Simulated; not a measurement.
Run report: AlP, geometry relaxation

The run: geometry relaxation of AlP (2 atoms in the cell). Method and program: DFT, PBEsol, plane waves, PAW, no spin polarisation.

The structure derives from an entry of the Crystallography Open Database. The geometry comes from this level: PBE. Figures and captions count atoms from 1; the log counts them from 0 in places.

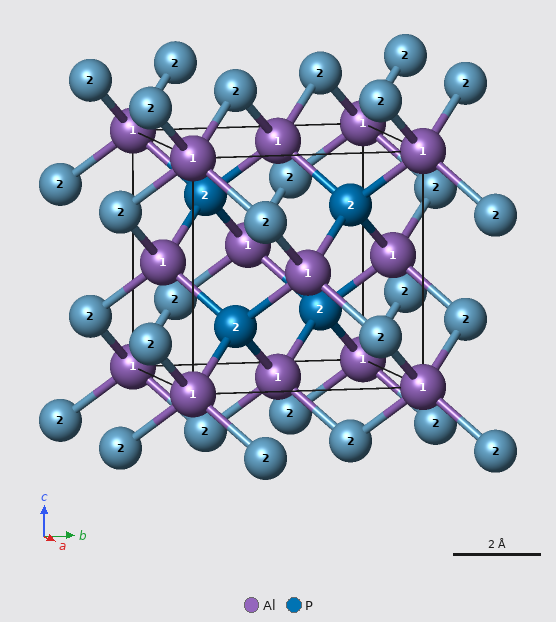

Figure 1. The input geometry (ball-and-stick view of the cell 4 times as large as that of the calculation, set on its symmetry axes, seen slightly off an axis; neighbours outside the cell are drawn fainter; atoms are numbered from 1 in the order of the input). Near neighbours in the crystal (not all of them lie inside the picture): Al has 4 P at 2.38 Å; P has 4 Al at 2.38 Å.

Input file:
```yaml
crystal:
  lattice:
    - [0.0, 2.7534005604, 2.7534005604]
    - [2.7534005604, 0.0, 2.7534005604]
    - [2.7534005604, 2.7534005604, 0.0]
  atoms:
    - { symbol: Al, position: [0.0, 0.0, 0.0] }
    - { symbol: P, position: [0.25, 0.25, 0.25] }
kpoints:
  mp_grid: { grid: [8, 8, 8] }
hamiltonian:
  xc: pbesol
scf:
  occupations: { method: fermi_dirac, width: 0.02 }
relax:
  f_tol: 0.005
  cell: {}
output:
  write_density: true
  write_potential: true
  elf: true
  volumetric_format: npy
```

Launch command:
```bash
dft run input.yaml --threads 2 --pin off --max-ram 2211MiB --backend cpu --events-out ev --progress --plain --runs-dir out
```

Output:
```
Engine: dft, aarch64-unknown-linux-gnu
Pseudopotentials: kind: paw
Pseudopotential: Al, paw, valence charge 3, recommended cutoff 420 eV (normal), Al.paw
Pseudopotential: P, paw, valence charge 5, recommended cutoff 420 eV (normal), P.paw
Functional definition: PBEsol
  exchange = pbesol_x
  correlation = pbesol_c
Crystal: 2 atoms, lattice volume = 41.748 Å³
Basis set: ecut = 420 eV, 869 PW (Γ), exchange–correlation on 54×54×54 points (8 copies of the dense FFT grid, shifted against one another)
Bands: 8, of which v1, the nominal top of the filled ones, is band 4 counted from 1 (3 counted from 0)
Symmetry: 24 space group operations
Space group: F-43m (ITA 216), of the structure as read, at distance tolerance 3.5e-5 Å
k-points: 29 of 512 (time reversal used)
Non-local potential: Al, projectors of the file, l = 0: 2, l = 1: 2, l = 2: 1
Non-local potential: P, projectors of the file, l = 0: 2, l = 1: 2, l = 2: 2
PAW form: soft (Blöchl's): semilocal exchange-correlation on the pseudo side does not see the compensation charge
PAW frozen core: Al, regenerated for the run's functional, and the local potential with it (the file was generated under x = pbe(κ = 0.804, μ = 0.2195149727645171), c = pbe(β = 0.06672455060314922))
PAW frozen core: P, regenerated for the run's functional, and the local potential with it (the file was generated under x = pbe(κ = 0.804, μ = 0.2195149727645171), c = pbe(β = 0.06672455060314922))
PAW one-centre angular grid: Al, 110 points (default); XC on 64 Gauss nodes
PAW one-centre angular grid: P, 110 points (default); XC on 64 Gauss nodes
Initial density: superposition of atomic densities (neutral atoms: chi_scale 0, normalization atom), corrected by the library's trained network
Initial wavefunctions: pseudopotential atomic-orbital guess
Functional: x = pbesol(κ = 0.804, μ = 0.12345679012345678), c = pbesol(β = 0.046)
SCF iter   1: F=—  HF=-1265.732897 eV  |F-HF|=—  |Δ(HF+E_count)|=         —  Δρ=3.65e-3  dr2=1.01e-2  ethr=1.77e-3  ⟨swp⟩=6.3  Hψ=2223  notcnv=0
preconditioner: auto → none  [insulator: Δε(μ)=1.431 eV  Ē_g=9.768 eV  σ=0.020 eV  W_gap=1.00  n_scr=8 (ndim 8)  ℏωp=16.3 eV  f_vac=0.000  D(μ)=0.00/eV (n_scr^D=0)  ε∞_Penn≈3.8]
SCF iter   2: F=—  HF=-1265.730165 eV  |F-HF|=—  |Δ(HF+E_count)|=   2.73e-3  Δρ=1.07e-3  dr2=4.95e-4  ethr=1.26e-4  ⟨swp⟩=2.9  Hψ=670  notcnv=0
SCF iter   3: F=—  HF=-1265.730170 eV  |F-HF|=—  |Δ(HF+E_count)|=   4.64e-6  Δρ=4.04e-4  dr2=6.82e-5  ethr=6.19e-6  ⟨swp⟩=2.2  Hψ=310  notcnv=0
SCF iter   4: F=—  HF=-1265.730168 eV  |F-HF|=—  |Δ(HF+E_count)|=   1.70e-6  Δρ=5.92e-5  dr2=8.67e-7  ethr=8.52e-7  ⟨swp⟩=2.2  Hψ=334  notcnv=0
iter 5 did not close the SCF: its close was put off for the readings that it lacked (scf_convergence_deferred on its scf_iter line)
SCF iter   5: F=-1265.730169 eV  HF=-1265.730169 eV  |F-HF|=1.96e-9  |Δ(HF+E_count)|=   5.53e-7  Δρ=3.32e-6  dr2=4.06e-9  ethr=1.08e-8  ⟨swp⟩=2.6  Hψ=350  notcnv=0
SCF iter   6: F=-1265.730169 eV  HF=-1265.730169 eV  |F-HF|=3.50e-11  |Δ(HF+E_count)|=   3.44e-9  Δρ=4.85e-7  dr2=1.09e-10  ethr=5.08e-11  ⟨swp⟩=6.0  Hψ=1204  notcnv=0
SCF 1 converged in 6 iterations: F = -1265.730169 eV  dr2 = 1.09e-10
  greatest PAW one-centre occupation: 0.777 electrons in one spin orbital (limit 2), on the P atom at site 1 (counted from 0), in its partial waves of l = 0
relax step   1: F+E_penalty+E_count = -1265.73016865 eV  Δ(F+E_penalty+E_count) = +0.000e0 eV  max|allowed force component| = 1.943e-16 eV/Å  Δτ_max = 0.0000 Å  P = -1.655 GPa  Ω = 41.748 Å³  (6 SCF iters, dr2 threshold 1.00e-7 eV, accepted)
Crystal: 2 atoms, lattice volume = 41.119 Å³
Basis set: ecut = 420 eV, 821 PW (Γ), exchange–correlation on 54×54×54 points (8 copies of the dense FFT grid, shifted against one another)
Initial density: handed on by an earlier stage of this run
Initial wavefunctions: those handed on with the density
iter 1 solved again at ethr=5.68e-6 eV; its pass at ethr=3.10e-3 eV (dr2=4.54e-4 eV) is discarded
SCF iter   1: F=—  HF=-1265.734527 eV  |F-HF|=—  |Δ(HF+E_count)|=         —  Δρ=8.22e-4  dr2=4.60e-4  ethr=5.68e-6  ⟨swp⟩=2.2  Hψ=2313  notcnv=0
preconditioner: auto → none  [insulator: Δε(μ)=1.474 eV  Ē_g=9.871 eV  σ=0.020 eV  W_gap=1.00  n_scr=8 (ndim 8)  ℏωp=16.4 eV  f_vac=0.000  D(μ)=0.00/eV (n_scr^D=0)  ε∞_Penn≈3.8]
SCF iter   2: F=—  HF=-1265.734374 eV  |F-HF|=—  |Δ(HF+E_count)|=   1.53e-4  Δρ=2.87e-4  dr2=3.70e-5  ethr=5.68e-6  ⟨swp⟩=2.2  Hψ=350  notcnv=0
SCF iter   3: F=—  HF=-1265.734351 eV  |F-HF|=—  |Δ(HF+E_count)|=   2.31e-5  Δρ=7.68e-5  dr2=3.14e-6  ethr=4.62e-7  ⟨swp⟩=2.0  Hψ=315  notcnv=0
SCF iter   4: F=-1265.734350 eV  HF=-1265.734350 eV  |F-HF|=1.31e-8  |Δ(HF+E_count)|=   5.39e-7  Δρ=1.64e-5  dr2=8.05e-8  ethr=2.50e-9  ⟨swp⟩=9.1  Hψ=1647  notcnv=0
SCF 2 converged in 4 iterations: F = -1265.734350 eV  dr2 = 8.05e-8
  greatest PAW one-centre occupation: 0.778 electrons in one spin orbital (limit 2), on the P atom at site 1 (counted from 0), in its partial waves of l = 0
relax step   2: F+E_penalty+E_count = -1265.73435003 eV  Δ(F+E_penalty+E_count) = -4.181e-3 eV  max|allowed force component| = 2.776e-17 eV/Å  Δτ_max = 0.0000 Å  P = -0.395 GPa  Ω = 41.119 Å³  energy of the carried Pulay correction = +1.245e-4 eV  (4 SCF iters, dr2 threshold 2.00e-7 eV, accepted)
Crystal: 2 atoms, lattice volume = 40.926 Å³
iter 1 solved again at ethr=5.62e-7 eV; its pass at ethr=3.10e-3 eV (dr2=4.49e-5 eV) is discarded
SCF iter   1: F=—  HF=-1265.734649 eV  |F-HF|=—  |Δ(HF+E_count)|=         —  Δρ=2.58e-4  dr2=4.54e-5  ethr=5.62e-7  ⟨swp⟩=2.2  Hψ=2207  notcnv=0
preconditioner: auto → none  [insulator: Δε(μ)=1.456 eV  Ē_g=9.891 eV  σ=0.020 eV  W_gap=1.00  n_scr=8 (ndim 8)  ℏωp=16.4 eV  f_vac=0.000  D(μ)=0.00/eV (n_scr^D=0)  ε∞_Penn≈3.8]
SCF iter   2: F=—  HF=-1265.734623 eV  |F-HF|=—  |Δ(HF+E_count)|=   2.63e-5  Δρ=9.31e-5  dr2=3.81e-6  ethr=5.62e-7  ⟨swp⟩=2.1  Hψ=350  notcnv=0
SCF iter   3: F=—  HF=-1265.734622 eV  |F-HF|=—  |Δ(HF+E_count)|=   1.02e-6  Δρ=2.54e-5  dr2=3.38e-7  ethr=4.76e-8  ⟨swp⟩=2.1  Hψ=317  notcnv=0
SCF iter   4: F=-1265.734622 eV  HF=-1265.734622 eV  |F-HF|=2.22e-9  |Δ(HF+E_count)|=   3.75e-8  Δρ=5.37e-6  dr2=8.36e-9  ethr=2.50e-9  ⟨swp⟩=8.8  Hψ=1190  notcnv=0
SCF 3 converged in 4 iterations: F = -1265.734622 eV  dr2 = 8.36e-9
relax step   3: F+E_penalty+E_count = -1265.73462157 eV  Δ(F+E_penalty+E_count) = -2.715e-4 eV  max|allowed force component| = 3.585e-17 eV/Å  Δτ_max = 0.0000 Å  P = +0.012 GPa  Ω = 40.926 Å³  energy of the carried Pulay correction = +1.632e-4 eV  (4 SCF iters, dr2 threshold 2.00e-7 eV, accepted)
Initial wavefunctions: pseudopotential atomic-orbital guess (no wavefunctions were taken with the density)
iter 1 solved again at ethr=1.26e-7 eV; its pass at ethr=3.10e-3 eV (dr2=1.01e-5 eV) is discarded
SCF iter   1: F=—  HF=-1265.734485 eV  |F-HF|=—  |Δ(HF+E_count)|=         —  Δρ=1.50e-5  dr2=1.66e-8  ethr=1.26e-7  ⟨swp⟩=3.2  Hψ=3003  notcnv=0
preconditioner: auto → none  [insulator: Δε(μ)=1.452 eV  Ē_g=9.889 eV  σ=0.020 eV  W_gap=1.00  n_scr=8 (ndim 8)  ℏωp=16.4 eV  f_vac=0.000  D(μ)=0.00/eV (n_scr^D=0)  ε∞_Penn≈3.8]
SCF iter   2: F=—  HF=-1265.734473 eV  |F-HF|=—  |Δ(HF+E_count)|=   1.17e-5  Δρ=7.43e-6  dr2=4.06e-9  ethr=2.07e-10  ⟨swp⟩=2.5  Hψ=384  notcnv=0
SCF iter   3: F=—  HF=-1265.734473 eV  |F-HF|=—  |Δ(HF+E_count)|=   1.99e-8  Δρ=6.58e-7  dr2=1.98e-10  ethr=5.07e-11  ⟨swp⟩=2.2  Hψ=346  notcnv=0
SCF iter   4: F=-1265.734473 eV  HF=-1265.734473 eV  |F-HF|=1.59e-12  |Δ(HF+E_count)|=  4.05e-11  Δρ=2.38e-7  dr2=1.94e-11  ethr=1.00e-12  ⟨swp⟩=5.7  Hψ=1384  notcnv=0
SCF 4 converged in 4 iterations: F = -1265.734473 eV  dr2 = 1.94e-11
relax step   4: F+E_penalty+E_count = -1265.73447326 eV  Δ(F+E_penalty+E_count) = +1.483e-4 eV  max|allowed force component| = 2.660e-17 eV/Å  Δτ_max = 0.0000 Å  P = +0.005 GPa  Ω = 40.926 Å³  stress off target by 5.48e-3 GPa  SCF on the basis re-selected at this cell (its energy is not comparable with the rows above)  (4 SCF iters)
```

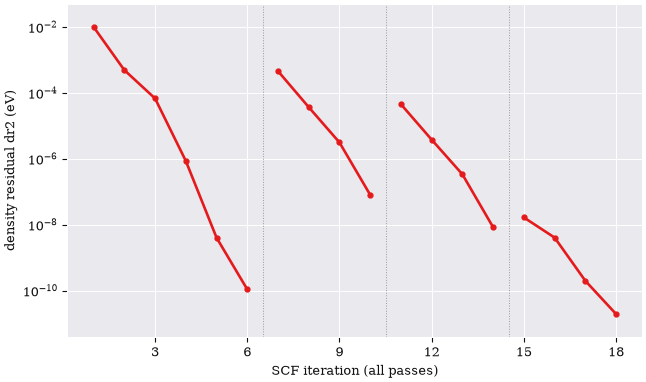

Figure 2. Convergence of the self-consistent field: density residual dr2 against the SCF iteration. The dotted lines part the SCF passes of the relaxation: geometry steps, rejected trials and re-solves on a re-selected basis. The passes take 6, 4, 4 and 4 iterations.

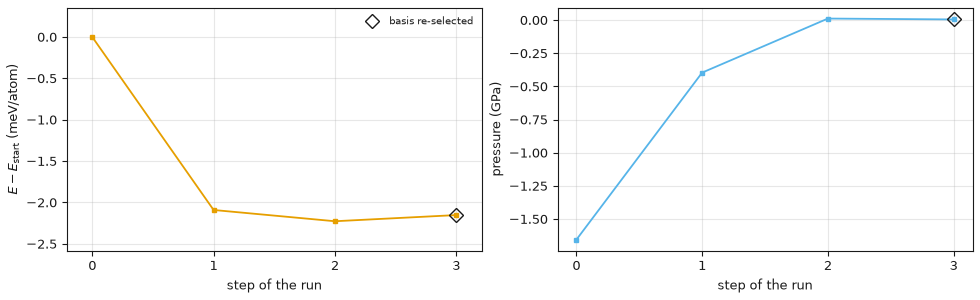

Figure 3. Progress of the relaxation, step by step (the first geometry is step 0 here and step 1 in the log).

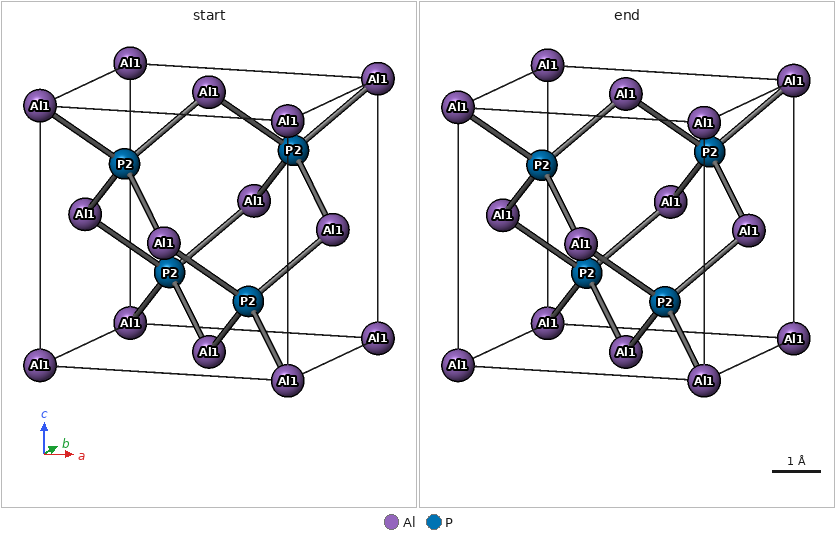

Figure 4. Before (left) and after (right) the relaxation, at one scale (ball-and-stick view of the cell 4 times as large as that of the calculation, set on its symmetry axes, seen slightly off an axis). After 2 geometry steps the energy has fallen by 2.2 meV per atom. All forces vanish by symmetry, so only the cell relaxes. The pressure goes from −1.66 to 0.01 GPa. No atom moves by more than 0.005 Å relative to the cell. The volume changes by −2.0 %, with a = b = c 5.507 → 5.470 Å (−0.7 %). Among the contacts that change: Al1–P2 2.385 → 2.369 Å. The space group stays F-43m (No. 216). A last SCF at the same geometry on a re-selected plane-wave basis shifts the energy by +0.1 meV per atom. (Atoms are counted from 1 in the order of the input.)

```
basis re-selected at this cell: Δ(F+E_penalty+E_count) = +1.483e-4 eV, ΔP = -0.007 GPa vs the last step (what re-selecting the basis moved, of the pressure what is left beyond the Pulay correction that the steps carried, after the strain that the cell walked since its last selection, with what the two solves' SCF thresholds leave and, on support functions, any second-order correction that the steps lacked; it is no measure of the basis error at this ecutwfc). This SCF's stress stands 5.48e-3 GPa from its target on what of the cell is left free (relax.cell.stress_tol is 5.00e-2 GPa) and its largest allowed force component is 2.66e-17 eV/Å (relax.f_tol is 5.00e-3 eV/Å): within both
SCF converged after 4 iterations
Free energy (F): -1265.734473 eV
Harris-Foulkes:  -1265.734473 eV  (|F-HF|=1.59e-12)
Internal energy: -1265.734473 eV  (E = F + TS)
E sigma→0 (E₀):  -1265.734473 eV
Fermi energy:    5.663540 eV
--- Per-component energies (eV) ---
  E_band       = 3.907725
  E_kinetic    = 93.501198
  E_local      = -82.479136  (includes V_loc(G=0)·N_el)
  E_nonlocal   = 44.857964
  E_hartree    = 24.694618
  E_xc         = -100.476504
  E_vxc        = -89.931687  (∫ρ·V_xc dr)
  E_paw        = -1009.066878  (= ΣΔE_a)
  E_vpaw       = -11.429830  (= ΣTr[D̂ρ^β])
  E_aug_tail   = 0.000001  (compensation charges beyond the density's cutoff)
  E_ewald      = -236.830972
  E_core_change = 0.065235  (= ΣΔE_core)
  E_smearing   = -0.000000  (= −TS)
  E_closure    = 0.000000  (closes the sum)
  Σ components = -1265.734473   (vs F -1265.734473, Δ=0.00e0)
--- Forces (eV/Å), atoms counted from 1 ---
  atom   1  Al    -0.00000000    -0.00000000     0.00000000
  atom   2  P     -0.00000000    -0.00000000    -0.00000000
  max |Σ_I F_I| component: 4.39e-17 eV/Å
--- Stress (GPa, compression-positive) ---
        0.005476      -0.000000       0.000000
       -0.000000       0.005476       0.000000
       -0.000000       0.000000       0.005476
  P = ⅓ Tr σ = 0.0055 GPa (0.055 kbar)
--- Band table (eV; the first three rows and the last of 29) ---
  k-point 0: bands = ["-6.5520", "4.9373", "4.9373", "4.9373", "8.0865", "9.4336", "9.4336", "9.4336"]
  k-point 1: bands = ["-6.3797", "3.6982", "4.7886", "4.7886", "8.5298", "9.7160", "9.7160", "9.9319"]
  k-point 2: bands = ["-5.8945", "1.7433", "4.4942", "4.4942", "8.1577", "10.0154", "10.0154", "11.7366"]
  k-point 28: bands = ["-4.1574", "0.0156", "1.7392", "2.0971", "9.1504", "10.8075", "10.9635", "11.2075"]
--- Relaxed structure (3 steps of the walk, 3 accepted, 1 SCFs on fresh bases) ---
  F+E_penalty+E_count = -1265.73447326 eV   max|allowed force component| = 2.660e-17 eV/Å   (the final SCF, on the basis selected at the relaxed cell)
  cell:  # Å, volume = 40.9258 Å³
    - [6.878752244409048e-34, 2.7352007596676313, 2.7352007596676318]
    - [2.7352007596676313, 4.178205066974383e-33, 2.7352007596676318]
    - [2.7352007596676313, 2.7352007596676313, 6.139923299639186e-33]
  atoms:
    - { symbol: Al, position: [-5.165901145906478e-34, 5.981953231014412e-34, 8.663267224940482e-34] }
    - { symbol: P, position: [0.25, 0.25, 0.24999999999999994] }
```

File v_z.tsv:
```
# z_ang	v_es[eV]	v_tot[eV]
# format = dft-planar-average/11
# xc	pbesol
# density_cutoff_ev	1680
# datasets	Al=:simpson_from_first_knot:soft:shift=-732380	P=:simpson_from_first_knot:soft:shift=-560312
# lattice	0.000000000	2.735200760	2.735200760
# lattice	2.735200760	0.000000000	2.735200760
# lattice	2.735200760	2.735200760	0.000000000
# sites	2
# site	13	0.000000000	0.000000000	0.000000000
# site	15	1.367600380	1.367600380	1.367600380
0.000000	9.470411e-1	-9.629992e0
0.143265	-1.961104e-1	-1.109623e1
0.286530	-1.615982e0	-1.272028e1
0.429795	-3.056836e0	-1.424986e1
0.573060	-4.187998e0	-1.537283e1
0.716326	-4.744185e0	-1.584758e1
0.859591	-4.627955e0	-1.561024e1
1.002856	-3.921140e0	-1.472678e1
1.146121	-2.780252e0	-1.329843e1
1.289386	-1.311372e0	-1.144560e1
1.432651	4.429923e-1	-9.266353e0
1.575916	2.382299e0	-6.901292e0
1.719181	4.281369e0	-4.592063e0
1.862446	5.872396e0	-2.601655e0
2.005712	6.979510e0	-1.129699e0
2.148977	7.606830e0	-1.968703e-1
2.292242	7.873381e0	3.102464e-1
2.435507	7.847412e0	4.410404e-1
2.578772	7.540734e0	2.127831e-1
2.722037	6.944270e0	-3.909912e-1
2.865302	6.082417e0	-1.362288e0
3.008567	5.087936e0	-2.535602e0
3.151832	4.151065e0	-3.768777e0
3.295098	3.396731e0	-5.013895e0
3.438363	2.815546e0	-6.193997e0
3.581628	2.306320e0	-7.293475e0
3.724893	1.740890e0	-8.395743e0
```

Trajectory as extended XYZ (Å, eV, eV/Å), 4 frames, from step=1 to step=4:
```
2
Lattice="0.0000 2.7534 2.7534 2.7534 0.0000 2.7534 2.7534 2.7534 0.0000" Properties=species:S:1:pos:R:3:forces:R:3 step=1 energy=-1265.73017 pressure_GPa=-1.66
Al    0.0000    0.0000    0.0000    0.0000   0.0000   0.0000
P     1.3767    1.3767    1.3767    0.0000   0.0000   0.0000
2
Lattice="0.0000 2.7395 2.7395 2.7395 0.0000 2.7395 2.7395 2.7395 0.0000" Properties=species:S:1:pos:R:3:forces:R:3 step=2 energy=-1265.73435 pressure_GPa=-0.40
Al    0.0000    0.0000    0.0000    0.0000   0.0000   0.0000
P     1.3698    1.3698    1.3698    0.0000   0.0000   0.0000
2
Lattice="0.0000 2.7352 2.7352 2.7352 0.0000 2.7352 2.7352 2.7352 0.0000" Properties=species:S:1:pos:R:3:forces:R:3 step=3 energy=-1265.73462 pressure_GPa=0.01
Al    0.0000    0.0000    0.0000    0.0000   0.0000   0.0000
P     1.3676    1.3676    1.3676    0.0000   0.0000   0.0000
2
Lattice="0.0000 2.7352 2.7352 2.7352 0.0000 2.7352 2.7352 2.7352 0.0000" Properties=species:S:1:pos:R:3:forces:R:3 step=4 energy=-1265.73447 pressure_GPa=0.01
Al    0.0000    0.0000    0.0000    0.0000   0.0000   0.0000
P     1.3676    1.3676    1.3676    0.0000   0.0000   0.0000
```

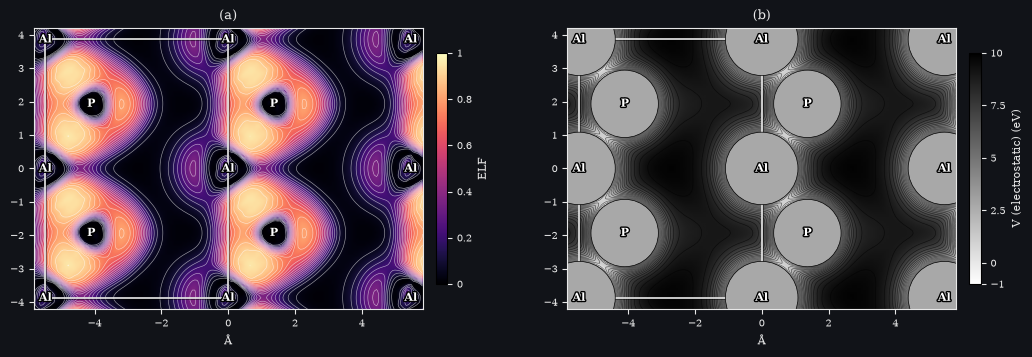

Figure 5. (a) electron localisation function; (b) electrostatic potential energy of an electron on the (110) plane of the conventional cell. Grey discs, where drawn, cover atomic cores. Atoms in the plane: Al and P. Outside the cores the potential energy rises away from the atoms and is highest about 2.4 Å from the nearest atoms; outside the discs it spans about 11 eV, and its zero is arbitrary. The fields are those of the smooth PAW valence density.

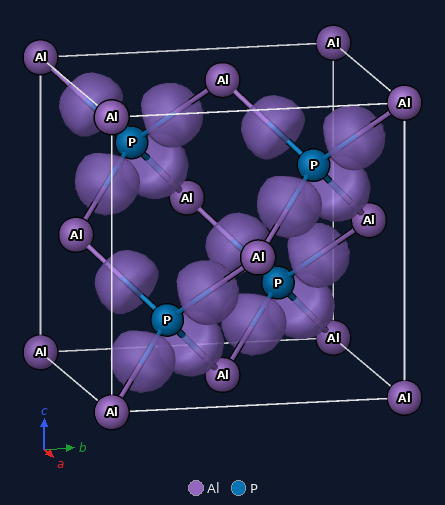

Figure 6. Isosurface of the ELF at 0.85 (purple), seen slightly off an axis. Core shells and regions of very low density are left out. Sticks mark near contacts. The outline is the cell set on symmetry axes.

Summary:

| quantity | value |
| --- | --- |
| outcome | converged |
| space group (tolerance 0.01 Å) | F-43m (216) |
| electrons treated | 8 |
| free energy | −1265.7345 eV |
| Fermi energy | 5.664 eV |
| gap on the k-point mesh | 1.45 eV |
| pressure | 0.01 GPa |
| final volume | 40.93 Å³ |
| largest force (length of the vector) at the end | under 0.001 eV/Å |
| final cell | a = 3.868 Å, b = 3.868 Å, c = 3.868 Å, α = 60.00°, β = 60.00°, γ = 60.00° |
| hardware | 2 threads of an Arm (aarch64) CPU, shared host |
| wall time | 4.2 s (CPU time 8 s) |
| peak memory | 0.3 GiB |
